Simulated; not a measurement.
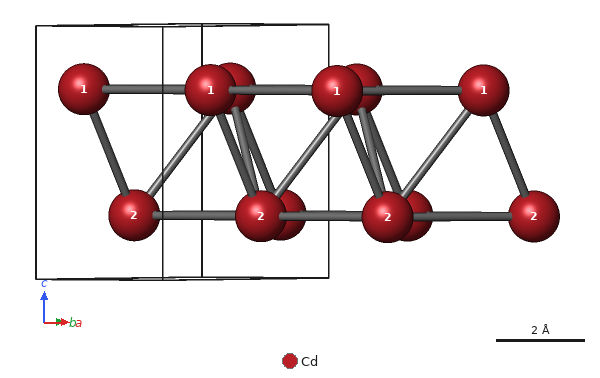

This is a symmetric starting cell of Cd (made from another compound by putting Cd in place of Hg). The picture is a ball-and-stick view of the conventional cell (2 times the calculation's cell), repeated 3 × 1 × 1 with one cell outlined, seen from a free direction. Lengths and directions refer to the drawn axes.

Theory: DFT PBE, scalar-relativistic, plane waves, PAW. Set-up: plane-wave cutoff 420 eV; k-point mesh 14 × 8 × 14; occupations gaussian; smearing width 0.1 eV; no spin polarisation.

The variant: All lengths are scaled by +0.8 % (volume +2.5 %), the atoms keeping their fractional coordinates. No relaxation follows. The starting cell wasn't computed here and needn't be at equilibrium, so the pressure needn't be due to the change alone.

The input:
```yaml
crystal:
  lattice:
    - [3.6288909697, 0.0, 0.0]
    - [0.0, 5.8464580092, 0.0]
    - [-1.807219479, 0.0, 3.2151327372]
  atoms:
    - { symbol: Cd, position: [0.65155969, 0.25, 0.80422816] }
    - { symbol: Cd, position: [0.34844031, 0.75, 0.19577184] }
basis:
  ecutwfc: 420
kpoints:
  mp_grid: { grid: [14, 8, 14] }
hamiltonian:
  xc: pbe
scf:
  occupations: { method: gaussian, width: 0.1 }
output:
  forces: true
  stress: true
  eigenvalues: true
```

Launched with:
```bash
dft run input.yaml --threads 1 --pin off --max-ram 1331MiB --backend cpu --events-out ev --progress --plain --runs-dir out
```

> Predict the response.

Near-neighbour distances before and after: Cd–Cd 3.662 → 3.688 to 3.695 Å, Cd–Cd 3.634 → 3.660 to 3.667 Å, Cd–Cd 3.599 → 3.629 Å, Cd–Cd 3.489 → 3.517 Å. The space group stays P2_1/m (No. 11). The pressure is −3.7 GPa (not all of it need come from the change, since the unchanged cell can be under pressure at this level too). The principal stresses (compression positive) are −3.9 GPa along c and −3.6 GPa across it. The forces stay under 0.01 eV/Å.

The PBE single point behind this (2 atoms in its input) took 52 s of wall time on one thread (processor not recorded). The program was a development build.
